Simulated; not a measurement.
Consider Sc.

Space group P4/nmm. This isn't the usual form at ambient conditions. The cell comes from a database of computed structures, not from a measurement.

```yaml
crystal:
  lattice:
    - [5.42268, 0.00000, 0.00000]
    - [0.00000, 5.42268, 0.00000]
    - [0.00000, 0.00000, 3.43521]
  atoms:
    - { symbol: Sc, position: [0.50000, 0.50000, 0.00000] }
    - { symbol: Sc, position: [0.00000, 0.00000, 0.00000] }
    - { symbol: Sc, position: [0.50000, 0.00000, 0.53266] }
    - { symbol: Sc, position: [0.00000, 0.50000, 0.46734] }
```

Method: DFT PBE, scalar-relativistic, plane waves, PAW.

### Which states lie at the band edges, or at the Fermi level if it is a metal?

The calculation finds no gap at the Fermi level. The states at the Fermi level: Sc 3d (over 95 %) by Löwdin projection on a minimal orbital set.

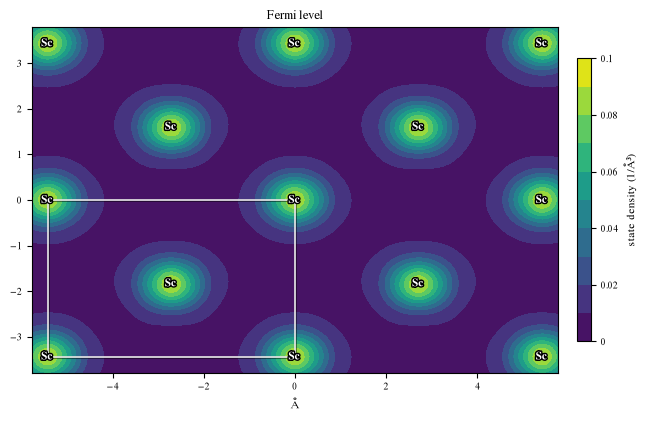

Computed densities of these states (window −0.25 to +0.25 eV about the Fermi level) on the (100) plane of the conventional cell.

In a PAW calculation such maps are meaningful between the atoms, not at the nuclei.

The run took 16 s on 1 thread of Arm Neoverse N1 (shared host), peak memory 0.4 GiB.
